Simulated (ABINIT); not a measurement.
## Positron calculation of Ru (part 1 of 2)

Ru (P6₃/mmc, 2 atoms in the cell), computed with Kohn-Sham DFT of a periodic cell, LDA, JTH PAW LDA v2.0, no spin polarisation (ABINIT 10.8.3).

The structure derives from an entry of the Crystallography Open Database.

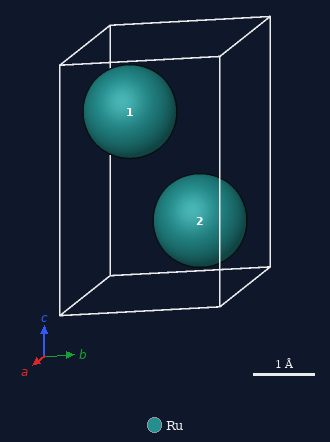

The input geometry (spheres-only view of the cell of the calculation, seen slightly off an axis; atoms are numbered from 1 in the order of the input).

**Key numbers**

```tsv
quantity	value
outcome	converged
space group (tolerance 0.01 Å)	P6₃/mmc (194)
electrons treated	32
free energy	−5220.6325 eV
positron lifetime (one of the program's estimates)	99.3 ps
Fermi energy	14.287 eV
gap on the k-point mesh	none (metallic)
pressure	−33.28 GPa
largest force (length of the vector)	under 0.001 eV/Å
hardware	1 thread of Arm Neoverse V1, 24 GiB of memory available, shared host
```

**Remarks**

Points of doubt noted for this run: cutoff too low for stress; PAW basis incomplete for positron. The cell is under a tension of 33 GPa at this level, so it is not at its volume of zero pressure.

**Input**
```
ndtset 2

pp_dirpath "./"
pseudos "Ru.LDA_PW-JTH.xml"

acell 3*1.0 Angstrom
rprim
     2.7058000000     0.0000000000     0.0000000000
    -1.3529000000     2.3432915376     0.0000000000
     0.0000000000     0.0000000000     4.2819000000
ntypat 1
znucl 44
natom 2
typat 1 1
xred
            2/3            1/3            3/4
            1/3            2/3            1/4

ecut 10.0
pawecutdg 20.0

ixc 7

nstep 80

iomode 3
prteig 0
prtebands 0
prtwf 0

kptopt1 1
ngkpt1 8 8 4
nshiftk1 1
shiftk1 0.0 0.0 0.0
nband1 20
occopt1 7
tsmear1 0.136 eV
tolvrs1 1.0e-10
prtden1 1

positron2 1
ixcpositron2 31
getden2 1
kptopt2 0
nkpt2 1
kpt2 0.0 0.0 0.0
nband2 1
occopt2 2
occ2 1.0
posocc2 1.0
toldfe2 1.0e-9
optforces2 0
optstress2 0
prtden2 0
```

Launched with:
```bash
abinit run.abi > log 2>&1
```

**Output**
```
.Version 10.8.3 of ABINIT
 DATASET    1 : space group P6_3/m m c (#194); Bravais hP (primitive hexag.)
================================================================================
 Values of the parameters that define the memory need for DATASET  1.
     intxc =       0    ionmov =       0      iscf =      17    lmnmax =      18
     lnmax =       6     mgfft =      24  mpssoang =       3    mqgrid =    3001
     natom =       2  nloc_mem =       2    nspden =       1   nspinor =       1
    nsppol =       1      nsym =      24    n1xccc =       1    ntypat =       1
    occopt =       7   xclevel =       1
       mpw =         288          nfft =        6144          nkpt =          30
 PAW method is used; the additional fine FFT grid is defined by:
   mgfftf=        36    nfftf =     20736
================================================================================
================================================================================

 DATASET    2 : space group P6_3/m m c (#194); Bravais hP (primitive hexag.)
================================================================================
 Values of the parameters that define the memory need for DATASET  2.
     intxc =       0    ionmov =       0      iscf =      17    lmnmax =      18
     lnmax =       6     mgfft =      24  mpssoang =       3    mqgrid =    3001
     natom =       2  nloc_mem =       2    nspden =       1   nspinor =       1
    nsppol =       1      nsym =      24    n1xccc =       1    ntypat =       1
    occopt =       2   xclevel =       1
       mpw =         144          nfft =        6144          nkpt =           1
 PAW method is used; the additional fine FFT grid is defined by:
   mgfftf=        36    nfftf =     20736
================================================================================
================================================================================

--------------------------------------------------------------------------------
------------- Echo of variables that govern the present computation ------------
--------------------------------------------------------------------------------
 -outvars: echo values of preprocessed input variables --------
            acell      1.8897261259E+00  1.8897261259E+00  1.8897261259E+00 Bohr
              amu      1.01070000E+02
             ecut      1.00000000E+01 Hartree
           getden1          0
           getden2          1
              ixc           7
      ixcpositron1          1
      ixcpositron2         31
           jdtset        1    2
           kptopt1          1
           kptopt2          0
         kptrlatt        8    0    0      0    8    0      0    0    4
          kptrlen1     3.23664732E+01
          kptrlen2     3.00000000E+01
            natom           2
            nband1         20
            nband2          1
           ndtset           2
            ngfft          16      16      24
          ngfftdg          24      24      36
             nkpt1         30
             nkpt2          1
            nstep          80
             nsym          24
           ntypat           1
           occopt1          7
           occopt2          2
        optforces1          2
        optforces2          0
        optstress1          1
        optstress2          0
        pawecutdg      2.00000000E+01 Hartree
         positron1          0
         positron2          1
           prtden1          1
           prtden2          0
        prtebands           0
           prteig           0
            prtwf           0
            rprim      2.7058000000E+00  0.0000000000E+00  0.0000000000E+00
                      -1.3529000000E+00  2.3432915376E+00  0.0000000000E+00
                       0.0000000000E+00  0.0000000000E+00  4.2819000000E+00
           shiftk1     0.00000000E+00  0.00000000E+00  0.00000000E+00
           shiftk2     5.00000000E-01  5.00000000E-01  5.00000000E-01
          spgroup         194
           toldfe1     0.00000000E+00 Hartree
           toldfe2     1.00000000E-09 Hartree
           tolvrs1     1.00000000E-10
           tolvrs2     0.00000000E+00
           tsmear1     4.99790782E-03 Hartree
           tsmear2     1.00000000E-02 Hartree
            typat      1  1
           useylm           1
           xangst      1.3529000000E+00  7.8109717920E-01  3.2114250000E+00
                       3.4732458632E-17  1.5621943584E+00  1.0704750000E+00
            xcart      2.5566104757E+00  1.4760597464E+00  6.0687137239E+00
                       6.5634834495E-17  2.9521194928E+00  2.0229045746E+00
             xred      6.6666666667E-01  3.3333333333E-01  7.5000000000E-01
                       3.3333333333E-01  6.6666666667E-01  2.5000000000E-01
            znucl       44.00000

================================================================================

 chkinp: Checking input parameters for consistency, jdtset=   1.

 chkinp: Checking input parameters for consistency, jdtset=   2.

================================================================================
== DATASET  1 ==================================================================

--- !DatasetInfo
iteration_state: {dtset: 1, }
dimensions: {natom: 2, nkpt: 30, mband: 20, nsppol: 1, nspinor: 1, nspden: 1, mpw: 288, }
cutoff_energies: {ecut:  10.0, pawecutdg:  20.0, }
electrons: {nelect:   3.20000000E+01, charge:   0.00000000E+00, occopt:   7.00000000E+00, tsmear:   4.99790782E-03, }
meta: {optdriver: 0, ionmov: 0, optcell: 0, iscf: 17, paral_kgb: 0, }
...

 Exchange-correlation functional for the present dataset will be:
  LDA: Perdew-Wang 92 LSD fit to Ceperley-Alder data - ixc=7
  J.P.Perdew and Y.Wang, PRB 45, 13244 (1992)

 Real(R)+Recip(G) space primitive vectors, cartesian coordinates (Bohr,Bohr^-1):
 R(1)=  5.1132210  0.0000000  0.0000000  G(1)=  0.1955714  0.1129132  0.0000000
 R(2)= -2.5566105  4.4281792  0.0000000  G(2)=  0.0000000  0.2258265  0.0000000
 R(3)=  0.0000000  0.0000000  8.0916183  G(3)=  0.0000000  0.0000000  0.1235847
 Unit cell volume ucvol=  1.8321252E+02 bohr^3
 Angles (23,13,12)=  9.00000000E+01  9.00000000E+01  1.20000000E+02 degrees

 Coarse grid specifications (used for wave-functions):

 getcut: wavevector=  0.0000  0.0000  0.0000  ngfft=  16  16  24
         ecut(hartree)=     10.000   => boxcut(ratio)=   2.08358

 Fine grid specifications (used for densities):

 getcut: wavevector=  0.0000  0.0000  0.0000  ngfft=  24  24  36
         ecut(hartree)=     20.000   => boxcut(ratio)=   2.20997

 getcut : COMMENT -
  Note that boxcut > 2.2 ; recall that boxcut=Gcut(box)/Gcut(sphere) = 2
  is sufficient for exact treatment of convolution.
  Such a large boxcut is a waste : you could raise ecut
  e.g. ecut=   24.419906 Hartrees makes boxcut=2

--- Pseudopotential description ------------------------------------------------
- pspini: atom type   1  psp file is ./Ru.LDA_PW-JTH.xml
 Pseudopotential format is: paw10
 basis_size (lnmax)=  6 (lmn_size= 18), orbitals=   0   0   1   1   2   2
 Spheres core radius: rc_sph= 2.21046734
 Shapefunction is SIN type: shapef(r)=[sin(pi*r/rshp)/(pi*r/rshp)]**2
 Radius for shape functions =  2.00219127
 Compensation charge density is not taken into account in XC energy/potential

   2.01420814E+03                                ecore*ucvol(ha*bohr**3)
--------------------------------------------------------------------------------

================================================================================

--- !BeginCycle
iteration_state: {dtset: 1, }
solver: {iscf: 17, nstep: 80, nline: 4, wfoptalg: 10, }
tolerances: {tolvrs: 1.00E-10, }
...

     iter   Etot(hartree)      deltaE(h)  residm     nres2
 ETOT  1  -190.23594239582    -1.902E+02 1.170E+01 4.132E+00
 ETOT  2  -191.85945698454    -1.624E+00 2.512E-01 7.389E-01
 ETOT  3  -191.85695824912     2.499E-03 8.138E-03 3.806E-01
 ETOT  4  -191.85458977543     2.368E-03 1.375E-03 2.377E-03
 ETOT  5  -191.85471618064    -1.264E-04 5.468E-04 1.447E-03
 ETOT  6  -191.85470477483     1.141E-05 8.669E-05 2.526E-05
 ETOT  7  -191.85470525371    -4.789E-07 5.281E-05 1.731E-06
 ETOT  8  -191.85470524867     5.040E-09 2.113E-05 1.395E-07
 ETOT  9  -191.85470524787     8.021E-10 1.381E-05 1.629E-09
 ETOT 10  -191.85470524789    -1.975E-11 7.420E-06 8.114E-11

 At SCF step   10       nres2   =  8.11E-11 < tolvrs=  1.00E-10 =>converged.

 Cartesian components of stress tensor (hartree/bohr^3)
  sigma(1 1)=  1.12001014E-03  sigma(3 2)=  0.00000000E+00
  sigma(2 2)=  1.12001014E-03  sigma(3 1)=  0.00000000E+00
  sigma(3 3)=  1.15316898E-03  sigma(2 1)=  0.00000000E+00

--- !ResultsGS
iteration_state: {dtset: 1, }
comment   : Summary of ground state results
lattice_vectors:
- [  5.1132210,   0.0000000,   0.0000000, ]
- [ -2.5566105,   4.4281792,   0.0000000, ]
- [  0.0000000,   0.0000000,   8.0916183, ]
lattice_lengths: [   5.11322,    5.11322,    8.09162, ]
lattice_angles: [ 90.000,  90.000, 120.000, ] # degrees, (23, 13, 12)
lattice_volume:   1.8321252E+02
convergence: {deltae: -1.975E-11, res2:  8.114E-11, residm:  7.420E-06, diffor: null, }
etotal    :  -1.91854705E+02
entropy   :   0.00000000E+00
fermie    :   5.25045520E-01
cartesian_stress_tensor: # hartree/bohr^3
- [  1.12001014E-03,   0.00000000E+00,   0.00000000E+00, ]
- [  0.00000000E+00,   1.12001014E-03,   0.00000000E+00, ]
- [  0.00000000E+00,   0.00000000E+00,   1.15316898E-03, ]
pressure_GPa:  -3.3277E+01
xred      :
- [  6.6667E-01,   3.3333E-01,   7.5000E-01, Ru]
- [  3.3333E-01,   6.6667E-01,   2.5000E-01, Ru]
cartesian_forces: # hartree/bohr
- [  5.26604512E-29,  -2.12824680E-28,  -0.00000000E+00, ]
- [ -5.26604512E-29,   2.12824680E-28,  -0.00000000E+00, ]
force_length_stats: {min:   2.19242941E-28, max:   2.19242941E-28, mean:   2.19242941E-28, }
...

 Integrated electronic density in atomic spheres:
 ------------------------------------------------
 Atom  Sphere_radius  Integrated_density
    1        2.21047         13.70929353
    2        2.21047         13.70929353

================================================================================

 ----iterations are completed or convergence reached----

 Mean square residual over all n,k,spin=   13.224E-09; max=  74.201E-07
 reduced coordinates (array xred) for    2 atoms
       0.666666666667      0.333333333333      0.750000000000
       0.333333333333      0.666666666667      0.250000000000
 rms dE/dt=  6.5956E-28; max dE/dt=  1.0771E-27; dE/dt below (all hartree)
    1      -0.000000000000      0.000000000000      0.000000000000
    2       0.000000000000     -0.000000000000      0.000000000000

 cartesian coordinates (angstrom) at end:
    1      1.35290000000000     0.78109717920000     3.21142500000000
    2      0.00000000000000     1.56219435840000     1.07047500000000

 cartesian forces (hartree/bohr) at end:
    1      0.00000000000000    -0.00000000000000    -0.00000000000000
    2     -0.00000000000000     0.00000000000000    -0.00000000000000
 frms,max,avg= 1.2657997E-28 2.1282468E-28   0.000E+00  0.000E+00  0.000E+00 h/b
```
